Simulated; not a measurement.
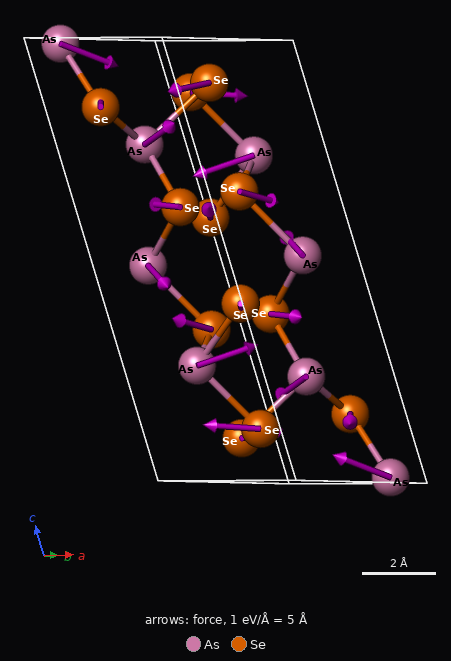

Starting geometry of solid As2Se3 (built on the database structure type) with the computed forces as purple arrows. The picture is a ball-and-stick view of the cell of the calculation, seen from a free direction.

Method: DFT, r2SCAN+rVV10, plane waves, PAW. (plane-wave cutoff 500 eV; k-point mesh 6 × 4 × 2; occupations fermi dirac; smearing width 0.02 eV; no spin polarisation; cell and atoms relaxed; force threshold 0.005 eV/Å)

Is this structure relaxed? If not, where do the atoms go?

Answer. It isn't relaxed: the largest force vector, on As atoms, is 0.39 eV/Å. The atoms end up moving mostly along the starting forces (cosine between the two patterns 0.88). After 6 accepted moves (8 points after the start) the energy has fallen by 0.310 eV per cell of the calculation. The largest force component goes from 0.33 to 0.0038 eV/Å. Pressure: 0.12 GPa at the start and 0.00 GPa at the end. The line search rejected the trial step at point 4 of the run, counted from 0. At 1 point the geometry stayed and the basis and grid were re-selected for the new cell (energy shift of 3.5 meV per cell of the calculation at most each time). The largest moves relative to the cell, 0.11 Å, are those of Se atoms. By element the largest moves are Se 0.11 Å, As 0.10 Å. The drawn cell changes as follows: a 4.083 → 4.325 Å (+5.9 %), b 9.710 → 9.996 Å (+2.9 %), c 12.814 → 12.798 Å (−0.1 %), β 108.0° → 109.2°; the volume changes by +8.2 %. Some distances before and after: As–Se 2.490 → 2.440 Å, As–Se 2.460 → 2.419 Å, As–Se 2.435 → 2.411 Å, As–Se 2.412 → 2.392 Å. Among the angles between lasting bonds that change: Se–As–Se 88.3° → 90.9°, Se–As–Se 91.5° → 94.1°, As–Se–As 95.6° → 98.1°. The space group stays P2_1/c (No. 14).

Timing: the r2SCAN+rVV10 relaxation behind this (20 atoms in its input) needed 45 s on one NVIDIA H100 GPU, with 2 threads of AMD EPYC 7R13 (Zen 3). The host was shared, and the program was a development build.
